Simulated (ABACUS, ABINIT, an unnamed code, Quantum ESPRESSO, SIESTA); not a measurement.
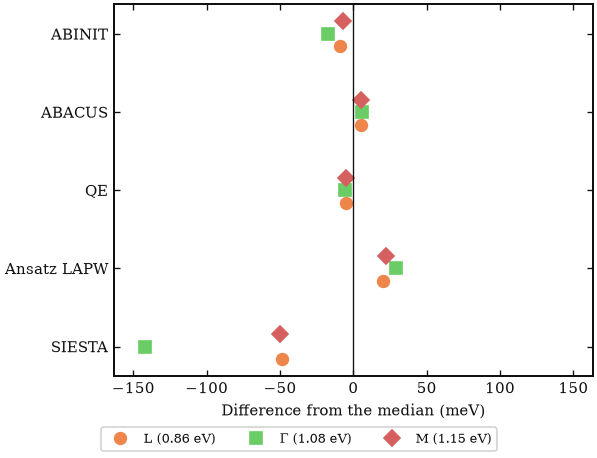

Lowest conduction level at each named k point, counted from the valence-band top at Γ, for CdI2-type SnSe₂, space group P-3m1, 3 atoms in the cell; a = 3.811 Å, c = 6.136 Å (hexagonal axes). Five programs ran PBE (no spin polarisation, no spin-orbit coupling) on the same cell and 6×6×4 k mesh. The plot shows each result less the median of the plane-wave and all-electron runs, which the legend gives. The cell is at 6 GPa in ABACUS. The smallest gap over all k points computed is less than these values: 0.81 eV in ABACUS, from the valence top at Γ to the conduction bottom at (0.5, 0.5, 0.25) in reduced coordinates.

**What spread should one expect between these programs?**

The plane-wave and all-electron programs (ABACUS, Quantum ESPRESSO, unnamed-code LAPW and ABINIT) agree within 46 meV at these points; their potentials differ as well, also in the shells treated as valence. SIESTA departs by up to −142 meV (at Γ).

| program | kind | valence electrons | L (eV) | Γ (eV) | M (eV) |
| --- | --- | --- | --- | --- | --- |
| SIESTA | local basis | 46 | 0.812 | 0.937 | 1.095 |
| unnamed-code LAPW | all-electron | – | 0.881 | 1.108 | 1.167 |
| Quantum ESPRESSO | plane waves | 26 | 0.856 | 1.073 | 1.140 |
| ABACUS | plane waves | 26 | 0.866 | 1.085 | 1.150 |
| ABINIT | plane waves | 46 | 0.852 | 1.062 | 1.138 |

Settings. PseudoDojo 0.4 standard (PBE files), Fermi-Dirac smearing of 0.05 eV (SIESTA 5.4.2). all-electron LAPW, Fermi-Dirac smearing of 0.03 eV (unnamed code). SG15 PBE 1.2, 952 eV cutoff, Fermi-Dirac smearing of 0.05 eV (Quantum ESPRESSO). GBRV ultrasoft 1.5 PBE, 544 eV cutoff, Fermi-Dirac smearing of 0.05 eV (ABACUS 3.10.1). PseudoDojo NC SR PBE v0.4.1 standard, 1170 eV cutoff, Fermi-Dirac smearing of 0.05 eV (ABINIT).

Spin-orbit coupling is left out, which matters for Sn and Se. LDA, GGA and most meta-GGA functionals understate gaps. SIESTA: the basis of atomic orbitals isn't converged, which shifts gaps and empty levels.

Wall time with 3 atoms in the input: PBE single point in the unnamed code, 10 s on 2 threads. The hosts were shared, and the unnamed code was a development build. The version of Quantum ESPRESSO was 7.5.
